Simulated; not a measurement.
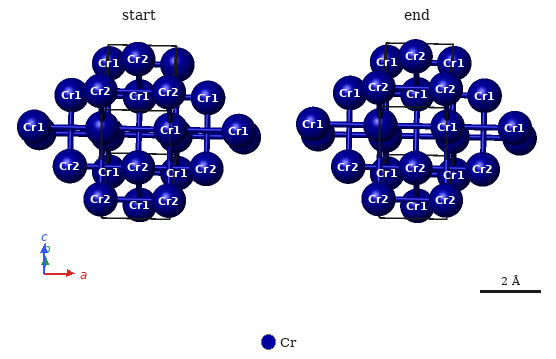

The structure of crystalline Cr (set up in Cmcm) before (left) and after (right) a relaxation, at one scale.

The picture is a ball-and-stick view of the conventional cell (2 times the calculation's cell), seen from a free direction. Lengths and directions refer to the drawn axes.

The run lets cell and atoms move.

Method: Kohn-Sham DFT of a periodic cell, PBEsol, built-in PAW.

Input file:
```yaml
crystal:
  lattice:
    - [1.147050505, -2.46702512, 0.0]
    - [1.147050505, 2.46702512, 0.0]
    - [0.0, 0.0, 4.06431074]
  atoms:
    - { symbol: Cr, position: [0.87053258, 0.12946742, 0.75], spin: 3.0 }
    - { symbol: Cr, position: [0.12946742, 0.87053258, 0.25], spin: 3.0 }
hamiltonian:
  xc: pbesol
  pseudopotentials: { kind: paw }
magnetization:
  spin_polarized: true
kpoints:
  mp_grid: { grid: [10, 10, 5] }
scf:
  occupations: { method: fermi_dirac, width: 0.05 }
output:
  forces: true
  stress: true
  eigenvalues: true
relax:
  f_tol: 0.01
  max_steps: 40
  cell: { stress_tol: 0.05 }
```

Launched with:
```bash
dft run input.yaml --threads 2 --pin off --max-ram 5632MiB --backend cpu --events-out ev --progress --plain --runs-dir out
```

> Summarise the run.

After 7 accepted moves (10 points after the start) the energy has fallen by 25.6 meV per cell of the calculation. The largest force component goes from 0.19 to under 0.0001 eV/Å. The pressure goes from −1.95 to 0.00 GPa. The line search rejected the trial step at point 3 of the run, counted from 0. The SCF was repeated twice at an unchanged geometry on a basis and grid sized afresh for the cell, which shifted the energy by 0.1 meV per cell of the calculation at most. The largest moves relative to the cell, 0.055 Å, are those of Cr1 and Cr2. Cr1 goes along +b. Cell: a 2.294 → 2.262 Å (−1.4 %), b 4.934 → 4.826 Å (−2.2 %), c 4.064 → 4.181 Å (+2.9 %). Volume −0.8 %. Some distances before and after: Cr1–Cr2 2.400 → 2.494 Å, Cr1–Cr1 2.721 → 2.665 Å, Cr1–Cr1 (another image) 2.294 → 2.262 Å, Cr1–Cr2 (another image) 2.619 → 2.599 Å. The space group stays Cmcm (No. 63). The program noted that the starting moments weren't kept. The run took 39 s on 2 threads of Arm Neoverse V2 (shared host), peak memory 0.36 GiB.

Limits of the set-up: only the magnetic order of this start and cell was tried (total moment 0.0 μB per cell).
